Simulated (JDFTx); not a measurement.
# Geometry relaxation of I (part 1 of 3)

I (Fmmm, 1 atom in the cell), computed with Kohn-Sham DFT of a periodic cell, SCAN, SG15-PBE-1.2, no spin polarisation (JDFTx 1.7.0 (patched build)).

The structure derives from a Materials Project entry.

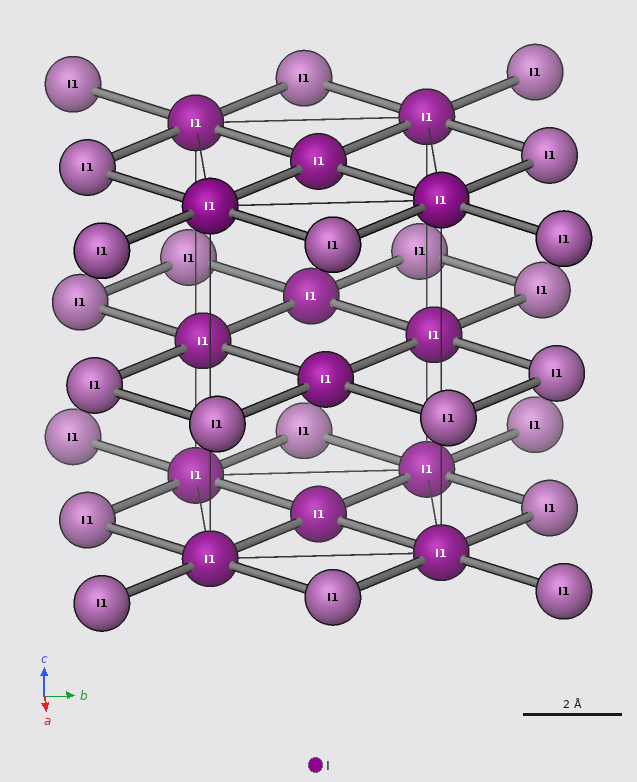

Figure 1. The structure as given in the input (ball-and-stick view of the cell 4 times as large as that of the calculation, set on its symmetry axes, seen at an oblique angle; neighbours outside the cell are drawn fainter; atoms are numbered from 1 in the order of the input). An atom can appear more than once, as a periodic image.

### Results in brief

```csv
quantity,value
outcome,converged
space group (tolerance 0.01 Å),Fmmm (69)
electrons treated,17
free energy,−2694.4436 eV
Fermi energy,8.681 eV
gap on the k-point mesh,none (metallic)
pressure,0.00 GPa
final volume,38.44 Å³
largest force (length of the vector) at the end,under 0.001 eV/Å
final cell,"a = 4.543 Å, b = 4.541 Å, c = 3.110 Å, α = 70.01°, β = 69.94°, γ = 40.05°"
hardware,"1 thread of AMD EPYC (Zen 5), 32 GiB of memory available, shared host"
wall time,7 min
peak memory,0.13 GiB
```

### Remarks

Settings noted for this run: functional set to SCAN. The settings depart from the standard set-up of this series, which can bear on the numbers. Points of doubt noted for this run: coarse mesh; metagga forces on grid. The cell holds an odd number of electrons but the run has no spin polarisation.

### Input file
```
lattice \
    0.0000000000     4.1427435300     4.1427435300 \
    4.4703369572     0.0000000000     4.4703369572 \
    7.3885270413     7.3885270413     0.0000000000
coords-type Lattice
ion I      0.0000000000     0.0000000000     0.0000000000 1

ion-species pseudo/I.upf
elec-cutoff 40
elec-ex-corr mgga-x-scan mgga-c-scan
kpoint-folding 3 3 3
elec-smearing Fermi 0.0018374661
elec-n-bands 14
electronic-SCF nIterations 100 energyDiffThreshold 1e-09
electronic-minimize nIterations 30 energyDiffThreshold 1e-7
forces-output-coords Cartesian
lattice-minimize nIterations 40 energyDiffThreshold 1e-6

dump-name run.$VAR
dump End Ecomponents EigStats BandEigs Kpoints Forces Stress ElecDensity KEdensity
```

Launched with:
```bash
jdftx -c 1 -i I.in -o I.out
```

### The program's output
```
*************** JDFTx 1.7.0 (patched build) ***************

Input parsed successfully to the following command list (including defaults):
[... the input with its defaults ...]

---------- Setting up symmetries ----------

Non-trivial transmission matrix:
[   1   0   0  ]
[  -1   1   0  ]
[   0   0   1  ]
with reduced lattice vectors:
[     -4.142744      4.142744      4.142744  ]
[      4.470337      0.000000      4.470337  ]
[      0.000000      7.388527      0.000000  ]

Found 8 point-group symmetries of the bravais lattice
Found 8 space-group symmetries with basis
Applied RMS atom displacement 0 bohrs to make symmetries exact.

---------- Initializing the Grid ----------
R =
[            0      4.14274      4.14274  ]
[      4.47034            0      4.47034  ]
[      7.38853      7.38853            0  ]
unit cell volume = 273.663
G =
[  -0.758336   0.702764   0.425199  ]
[   0.758336  -0.702764   0.425199  ]
[   0.758336   0.702764  -0.425199  ]
Minimum fftbox size, Smin = [  52  52  36  ]
Chosen fftbox size, S = [  54  54  54  ]

---------- Exchange Correlation functional ----------
Initialized LibXC exchange functional 'SCAN exchange of Sun, Ruzsinszky, and Perdew'
Initialized LibXC correlation functional 'SCAN correlation of Sun, Ruzsinszky, and Perdew'

---------- Setting up pseudopotentials ----------
Width of ionic core gaussian charges (only for fluid interactions / plotting) set to 0

Reading pseudopotential file 'pseudo/I.upf':
  'I' pseudopotential, 'PBE' functional
  Generated using ONCVPSP code by D. R. Hamann
  17 valence electrons, 0 orbitals, 6 projectors, 602 radial grid points, with lMax = 2
  Core radius for overlap checks: 2.82 bohrs.

Initialized 1 species with 1 total atoms.

Folded 1 k-points by 3x3x3 to 27 k-points.

---------- Setting up k-points, bands, fillings ----------
Reduced to 8 k-points under symmetry.
Computing the number of bands and number of electrons
Calculating initial fillings.
nElectrons:  17.000000   nBands: 14   nStates: 8

----- Setting up reduced wavefunction bases (one per k-point) -----
average nbasis = 3306.926 , ideal nbasis = 3306.741

---------- Setting up ewald sum ----------
Optimum gaussian width for ewald sums = 2.614105 bohr.
Real space sum over 2197 unit cells with max indices [  6  6  6  ]
Reciprocal space sum over 1859 terms with max indices [  6  6  5  ]

---------- Allocating electronic variables ----------
Initializing wave functions:  (No orbitals for LCAO)  bandwidth-limited random numbers

--------- Lattice Minimization ---------

Setting the auxilliary hamiltonian equal to the subspace hamiltonian.

-------- Electronic minimization -----------
Will mix electronic and kinetic density at each iteration.
	FillingsUpdate:  mu: +1.172894508  nElectrons: 17.000000
	FillingsUpdate:  mu: -2.077310818  nElectrons: 17.000000
SCF: Cycle:  0   F: -86.524773454869788   dF: -3.180e+01   |Residual|: 4.974e+00   |deigs|: 2.371e+00
	FillingsUpdate:  mu: -1.345467604  nElectrons: 17.000000
SCF: Cycle:  1   F: -93.734728370712830   dF: -7.210e+00   |Residual|: 8.366e+00   |deigs|: 5.604e-01
	FillingsUpdate:  mu: -13.150379201  nElectrons: 17.000000
SCF: Cycle:  2   F: +71.734487279399346   dF: +1.655e+02   |Residual|: 7.957e+01   |deigs|: 1.633e+01
	FillingsUpdate:  mu: -2.793411874  nElectrons: 17.000000
SCF: Cycle:  3   F: +65.085578464890460   dF: -6.649e+00   |Residual|: 1.002e+02   |deigs|: 3.463e+01
	FillingsUpdate:  mu: -1.718797169  nElectrons: 17.000000
SCF: Cycle:  4   F: -89.718349580009956   dF: -1.548e+02   |Residual|: 1.556e+01   |deigs|: 4.525e+01
	FillingsUpdate:  mu: -1.324746702  nElectrons: 17.000000
SCF: Cycle:  5   F: -91.948368286196967   dF: -2.230e+00   |Residual|: 1.364e+01   |deigs|: 3.200e-01
	FillingsUpdate:  mu: -0.513127028  nElectrons: 17.000000
SCF: Cycle:  6   F: -95.792033214939977   dF: -3.844e+00   |Residual|: 9.209e+00   |deigs|: 8.920e-01
	FillingsUpdate:  mu: -14.606624885  nElectrons: 17.000000
SCF: Cycle:  7   F: +136.110017629158335   dF: +2.319e+02   |Residual|: 5.594e+01   |deigs|: 1.291e+02
	FillingsUpdate:  mu: -24.685895466  nElectrons: 17.000000
SCF: Cycle:  8   F: +241.658185012067236   dF: +1.055e+02   |Residual|: 7.583e+01   |deigs|: 3.942e+01
	FillingsUpdate:  mu: -34.950697706  nElectrons: 17.000000
SCF: Cycle:  9   F: +342.918139210515108   dF: +1.013e+02   |Residual|: 1.256e+02   |deigs|: 4.801e+01
	FillingsUpdate:  mu: -3.190586643  nElectrons: 17.000000
SCF: Cycle: 10   F: +319.238933081951018   dF: -2.368e+01   |Residual|: 1.184e+02   |deigs|: 1.982e+02
	FillingsUpdate:  mu: -3.660382575  nElectrons: 17.000000
SCF: Cycle: 11   F: +342.423344931691815   dF: +2.318e+01   |Residual|: 1.295e+02   |deigs|: 2.143e+03
	FillingsUpdate:  mu: +0.407803648  nElectrons: 17.000000
SCF: Cycle: 12   F: +314.241414886229734   dF: -2.818e+01   |Residual|: 1.252e+02   |deigs|: 1.815e+03
	FillingsUpdate:  mu: -309.146444376  nElectrons: 17.000000
SCF: Cycle: 13   F: +312.658525921234570   dF: -1.583e+00   |Residual|: 1.204e+02   |deigs|: 4.961e+02
	FillingsUpdate:  mu: +1.797225769  nElectrons: 17.000000
SCF: Cycle: 14   F: +311.836620530441223   dF: -8.219e-01   |Residual|: 1.170e+02   |deigs|: 3.112e+02
	FillingsUpdate:  mu: -3.642593115  nElectrons: 17.000000
SCF: Cycle: 15   F: +306.641201934282321   dF: -5.195e+00   |Residual|: 1.284e+02   |deigs|: 3.927e+02
	FillingsUpdate:  mu: +1.615218976  nElectrons: 17.000000
SCF: Cycle: 16   F: -64.256749184989616   dF: -3.709e+02   |Residual|: 6.108e+00   |deigs|: 4.541e+02
	FillingsUpdate:  mu: -0.254113219  nElectrons: 17.000000
SCF: Cycle: 17   F: -93.210163417392096   dF: -2.895e+01   |Residual|: 2.839e+00   |deigs|: 1.955e+00
	FillingsUpdate:  mu: -0.248687878  nElectrons: 17.000000
SCF: Cycle: 18   F: -97.330930904098011   dF: -4.121e+00   |Residual|: 5.758e+00   |deigs|: 3.661e-01
	FillingsUpdate:  mu: -0.202908793  nElectrons: 17.000000
SCF: Cycle: 19   F: -97.531820396211955   dF: -2.009e-01   |Residual|: 5.913e+00   |deigs|: 5.317e-02
	FillingsUpdate:  mu: -0.190371641  nElectrons: 17.000000
SCF: Cycle: 20   F: -97.549001132593474   dF: -1.718e-02   |Residual|: 5.645e+00   |deigs|: 1.425e-02
	FillingsUpdate:  mu: -0.132657467  nElectrons: 17.000000
SCF: Cycle: 21   F: -97.856192861830721   dF: -3.072e-01   |Residual|: 4.502e+00   |deigs|: 7.453e-02
	FillingsUpdate:  mu: +0.111208761  nElectrons: 17.000000
SCF: Cycle: 22   F: -98.861872241312426   dF: -1.006e+00   |Residual|: 1.211e+00   |deigs|: 3.751e-01
	FillingsUpdate:  mu: +0.246796569  nElectrons: 17.000000
SCF: Cycle: 23   F: -99.006917157489468   dF: -1.450e-01   |Residual|: 9.882e-01   |deigs|: 1.866e-01
	FillingsUpdate:  mu: +0.297215464  nElectrons: 17.000000
SCF: Cycle: 24   F: -99.001440548410301   dF: +5.477e-03   |Residual|: 7.547e-01   |deigs|: 5.550e-02
	FillingsUpdate:  mu: +0.249581372  nElectrons: 17.000000
SCF: Cycle: 25   F: -99.003464517776081   dF: -2.024e-03   |Residual|: 7.193e-01   |deigs|: 9.631e-02
	FillingsUpdate:  mu: +0.274556041  nElectrons: 17.000000
SCF: Cycle: 26   F: -99.015812393123895   dF: -1.235e-02   |Residual|: 1.560e-01   |deigs|: 3.874e-02
	FillingsUpdate:  mu: +0.280306626  nElectrons: 17.000000
SCF: Cycle: 27   F: -99.016879547959391   dF: -1.067e-03   |Residual|: 4.368e-02   |deigs|: 1.169e-02
	FillingsUpdate:  mu: +0.278181460  nElectrons: 17.000000
SCF: Cycle: 28   F: -99.017092400459688   dF: -2.129e-04   |Residual|: 2.482e-02   |deigs|: 3.601e-03
	FillingsUpdate:  mu: +0.278312105  nElectrons: 17.000000
SCF: Cycle: 29   F: -99.017143708776771   dF: -5.131e-05   |Residual|: 6.231e-03   |deigs|: 9.073e-04
	FillingsUpdate:  mu: +0.278521729  nElectrons: 17.000000
SCF: Cycle: 30   F: -99.017165295928095   dF: -2.159e-05   |Residual|: 1.440e-03   |deigs|: 4.800e-04
	FillingsUpdate:  mu: +0.278439839  nElectrons: 17.000000
SCF: Cycle: 31   F: -99.017166496455644   dF: -1.201e-06   |Residual|: 6.748e-04   |deigs|: 1.190e-04
	FillingsUpdate:  mu: +0.278408393  nElectrons: 17.000000
SCF: Cycle: 32   F: -99.017166972070669   dF: -4.756e-07   |Residual|: 1.450e-04   |deigs|: 7.801e-05
	FillingsUpdate:  mu: +0.278402100  nElectrons: 17.000000
SCF: Cycle: 33   F: -99.017166999589350   dF: -2.752e-08   |Residual|: 1.436e-04   |deigs|: 8.118e-06
	FillingsUpdate:  mu: +0.278391877  nElectrons: 17.000000
SCF: Cycle: 34   F: -99.017167008528347   dF: -8.939e-09   |Residual|: 3.753e-05   |deigs|: 2.015e-05
	FillingsUpdate:  mu: +0.278388206  nElectrons: 17.000000
SCF: Cycle: 35   F: -99.017167010533782   dF: -2.005e-09   |Residual|: 1.676e-05   |deigs|: 1.233e-05
	FillingsUpdate:  mu: +0.278387953  nElectrons: 17.000000
SCF: Cycle: 36   F: -99.017167011248858   dF: -7.151e-10   |Residual|: 6.173e-06   |deigs|: 5.639e-06
	FillingsUpdate:  mu: +0.278387885  nElectrons: 17.000000
SCF: Cycle: 37   F: -99.017167011429862   dF: -1.810e-10   |Residual|: 3.073e-06   |deigs|: 1.335e-05
SCF: Converged (|Delta E|<1.000000e-09 for 2 iters).

Setting wave functions to eigenvectors of Hamiltonian
# Lattice vectors:
R =
[            0      4.14274      4.14274  ]
[      4.47034            0      4.47034  ]
[      7.38853      7.38853            0  ]
unit cell volume = 273.663

# Strain tensor in Cartesian coordinates:
[            0            0            0  ]
[            0            0            0  ]
[            0            0            0  ]

# Stress tensor in Cartesian coordinates [Eh/a0^3]:
[  0.000112067            0            0  ]
[            0  0.000184442            0  ]
[            0            0 -8.75492e-06  ]

# Ionic positions in lattice coordinates:
ion I   0.000000000000000   0.000000000000000   0.000000000000000 1

# Forces in Cartesian coordinates:
force I  -0.000000000000000   0.000000000000000   0.000000000000000 1

# Energy components:
   Eewald =      -62.5273996890927464
       EH =       26.2430922021612929
     Eloc =      -77.1005381314696052
      Enl =      -18.7794119435566245
      Exc =       -9.4813473730238389
       KE =       42.6286737780246270
-------------------------------------
     Etot =      -99.0169311569569288
       TS =        0.0002358544729334
-------------------------------------
        F =      -99.0171670114298621

LatticeMinimize: Iter:   0  F: -99.017167011429862  |grad|_K:  9.105e-03

-------- Electronic minimization -----------
Will mix electronic and kinetic density at each iteration.
	FillingsUpdate:  mu: +0.278387885  nElectrons: 17.000000
	FillingsUpdate:  mu: +0.280140007  nElectrons: 17.000000
SCF: Cycle:  0   F: -99.017229873175921   dF: -1.215e-04   |Residual|: 3.145e-02   |deigs|: 1.961e-05
	FillingsUpdate:  mu: +0.279812212  nElectrons: 17.000000
SCF: Cycle:  1   F: -99.017243925976146   dF: -1.405e-05   |Residual|: 1.659e-02   |deigs|: 1.133e-03
	FillingsUpdate:  mu: +0.279574038  nElectrons: 17.000000
SCF: Cycle:  2   F: -99.017247854318867   dF: -3.928e-06   |Residual|: 3.131e-03   |deigs|: 1.039e-03
	FillingsUpdate:  mu: +0.279741608  nElectrons: 17.000000
SCF: Cycle:  3   F: -99.017248624687042   dF: -7.704e-07   |Residual|: 2.696e-03   |deigs|: 4.562e-04
	FillingsUpdate:  mu: +0.279709838  nElectrons: 17.000000
SCF: Cycle:  4   F: -99.017248936900259   dF: -3.122e-07   |Residual|: 2.793e-04   |deigs|: 1.573e-04
	FillingsUpdate:  mu: +0.279700341  nElectrons: 17.000000
SCF: Cycle:  5   F: -99.017249025823148   dF: -8.892e-08   |Residual|: 1.759e-04   |deigs|: 1.894e-05
	FillingsUpdate:  mu: +0.279692388  nElectrons: 17.000000
SCF: Cycle:  6   F: -99.017249053163155   dF: -2.734e-08   |Residual|: 1.222e-04   |deigs|: 1.566e-05
	FillingsUpdate:  mu: +0.279696325  nElectrons: 17.000000
SCF: Cycle:  7   F: -99.017249056088403   dF: -2.925e-09   |Residual|: 3.519e-05   |deigs|: 8.743e-06
	FillingsUpdate:  mu: +0.279695054  nElectrons: 17.000000
SCF: Cycle:  8   F: -99.017249057973629   dF: -1.885e-09   |Residual|: 9.163e-06   |deigs|: 5.961e-06
	FillingsUpdate:  mu: +0.279694857  nElectrons: 17.000000
SCF: Cycle:  9   F: -99.017249058046474   dF: -7.284e-11   |Residual|: 3.574e-06   |deigs|: 3.067e-06
	FillingsUpdate:  mu: +0.279694486  nElectrons: 17.000000
SCF: Cycle: 10   F: -99.017249058065417   dF: -1.894e-11   |Residual|: 2.753e-06   |deigs|: 1.274e-06
SCF: Converged (|Delta E|<1.000000e-09 for 2 iters).

Setting wave functions to eigenvectors of Hamiltonian
LatticeMinimize: 	Wolfe criterion not satisfied: alpha: 1  (E-E0)/|gdotd0|: -0.989794  gdotd/gdotd0: 0.978621 (taking cubic step)

-------- Electronic minimization -----------
Will mix electronic and kinetic density at each iteration.
	FillingsUpdate:  mu: +0.279694486  nElectrons: 17.000000
	FillingsUpdate:  mu: +0.283206986  nElectrons: 17.000000
SCF: Cycle:  0   F: -99.017332114103752   dF: -4.879e-04   |Residual|: 6.269e-02   |deigs|: 3.731e-05
	FillingsUpdate:  mu: +0.282556223  nElectrons: 17.000000
SCF: Cycle:  1   F: -99.017388333237989   dF: -5.622e-05   |Residual|: 3.291e-02   |deigs|: 2.254e-03
	FillingsUpdate:  mu: +0.282067721  nElectrons: 17.000000
SCF: Cycle:  2   F: -99.017403774340139   dF: -1.544e-05   |Residual|: 6.136e-03   |deigs|: 2.068e-03
	FillingsUpdate:  mu: +0.282382957  nElectrons: 17.000000
SCF: Cycle:  3   F: -99.017406221206883   dF: -2.447e-06   |Residual|: 5.617e-03   |deigs|: 8.702e-04
	FillingsUpdate:  mu: +0.282332088  nElectrons: 17.000000
SCF: Cycle:  4   F: -99.017407358624553   dF: -1.137e-06   |Residual|: 6.512e-04   |deigs|: 2.921e-04
	FillingsUpdate:  mu: +0.282322010  nElectrons: 17.000000
SCF: Cycle:  5   F: -99.017407727346409   dF: -3.687e-07   |Residual|: 2.159e-04   |deigs|: 3.823e-05
	FillingsUpdate:  mu: +0.282316470  nElectrons: 17.000000
SCF: Cycle:  6   F: -99.017407819920180   dF: -9.257e-08   |Residual|: 2.114e-04   |deigs|: 2.513e-05
	FillingsUpdate:  mu: +0.282320766  nElectrons: 17.000000
SCF: Cycle:  7   F: -99.017407834168793   dF: -1.425e-08   |Residual|: 4.046e-05   |deigs|: 1.476e-05
	FillingsUpdate:  mu: +0.282317834  nElectrons: 17.000000
SCF: Cycle:  8   F: -99.017407838995197   dF: -4.826e-09   |Residual|: 2.131e-05   |deigs|: 7.821e-06
	FillingsUpdate:  mu: +0.282317610  nElectrons: 17.000000
SCF: Cycle:  9   F: -99.017407839423640   dF: -4.284e-10   |Residual|: 1.059e-05   |deigs|: 1.372e-06
	FillingsUpdate:  mu: +0.282317118  nElectrons: 17.000000
SCF: Cycle: 10   F: -99.017407839527195   dF: -1.036e-10   |Residual|: 9.156e-06   |deigs|: 1.444e-06
SCF: Converged (|Delta E|<1.000000e-09 for 2 iters).

Setting wave functions to eigenvectors of Hamiltonian
LatticeMinimize: 	Wolfe criterion not satisfied: alpha: 3  (E-E0)/|gdotd0|: -2.9053  gdotd/gdotd0: 0.935037 (taking cubic step)

-------- Electronic minimization -----------
Will mix electronic and kinetic density at each iteration.
	FillingsUpdate:  mu: +0.282317118  nElectrons: 17.000000
	FillingsUpdate:  mu: +0.289377974  nElectrons: 17.000000
SCF: Cycle:  0   F: -99.017400061276618   dF: -1.959e-03   |Residual|: 1.259e-01   |deigs|: 1.430e-04
	FillingsUpdate:  mu: +0.288080121  nElectrons: 17.000000
SCF: Cycle:  1   F: -99.017627560774216   dF: -2.275e-04   |Residual|: 6.590e-02   |deigs|: 4.498e-03
	FillingsUpdate:  mu: +0.287094693  nElectrons: 17.000000
[... 8 further cycles ...]
SCF: Cycle: 10   F: -99.017703436048393   dF: -5.296e-10   |Residual|: 1.033e-05   |deigs|: 8.970e-06
	FillingsUpdate:  mu: +0.287602333  nElectrons: 17.000000
SCF: Cycle: 11   F: -99.017703436149120   dF: -1.007e-10   |Residual|: 2.322e-06   |deigs|: 5.687e-06
SCF: Converged (|Delta E|<1.000000e-09 for 2 iters).

Setting wave functions to eigenvectors of Hamiltonian
# Lattice vectors:
R =
[            0      4.12167      4.12167  ]
[      4.43295            0      4.43295  ]
[      7.39147      7.39147            0  ]
unit cell volume = 270.102

# Strain tensor in Cartesian coordinates:
[   -0.0050857            0            0  ]
[            0  -0.00836224            0  ]
[            0            0  0.000397928  ]

# Stress tensor in Cartesian coordinates [Eh/a0^3]:
[   9.2412e-05            0            0  ]
[            0  0.000159664            0  ]
[            0            0  -8.8247e-06  ]

# Ionic positions in lattice coordinates:
ion I   0.000000000000000   0.000000000000000   0.000000000000000 1

# Forces in Cartesian coordinates:
force I   0.000000000000000  -0.000000000000000  -0.000000000000000 1

# Energy components:
   Eewald =      -62.7265884839288574
       EH =       26.1452538777651320
     Eloc =      -76.8081120016623942
      Enl =      -18.7775653221227259
      Exc =       -9.4853527596247567
       KE =       42.6348993452055041
-------------------------------------
     Etot =      -99.0174653443681052
       TS =        0.0002380917810155
-------------------------------------
        F =      -99.0177034361491195

LatticeMinimize: Iter:   1  F: -99.017703436149120  |grad|_K:  7.684e-03  alpha:  7.000e+00  linmin: -9.997e-01

-------- Electronic minimization -----------
Will mix electronic and kinetic density at each iteration.
	FillingsUpdate:  mu: +0.287602333  nElectrons: 17.000000
	FillingsUpdate:  mu: +0.354386587  nElectrons: 17.000000
SCF: Cycle:  0   F: -98.993666074512063   dF: -1.751e-01   |Residual|: 1.201e+00   |deigs|: 1.245e-02
	FillingsUpdate:  mu: +0.341984307  nElectrons: 17.000000
SCF: Cycle:  1   F: -99.012401668681790   dF: -1.874e-02   |Residual|: 6.216e-01   |deigs|: 3.917e-02
	FillingsUpdate:  mu: +0.331915444  nElectrons: 17.000000
[... 10 further cycles ...]
SCF: Cycle: 12   F: -99.018774901939537   dF: -3.403e-10   |Residual|: 4.509e-06   |deigs|: 2.737e-06
	FillingsUpdate:  mu: +0.338106224  nElectrons: 17.000000
SCF: Cycle: 13   F: -99.018774902056975   dF: -1.174e-10   |Residual|: 1.980e-06   |deigs|: 8.132e-06
SCF: Converged (|Delta E|<1.000000e-09 for 2 iters).

Setting wave functions to eigenvectors of Hamiltonian
# Lattice vectors:
R =
[            0      4.01699      4.01699  ]
[      4.23694            0      4.23694  ]
[      7.40992      7.40992            0  ]
unit cell volume = 252.23
```
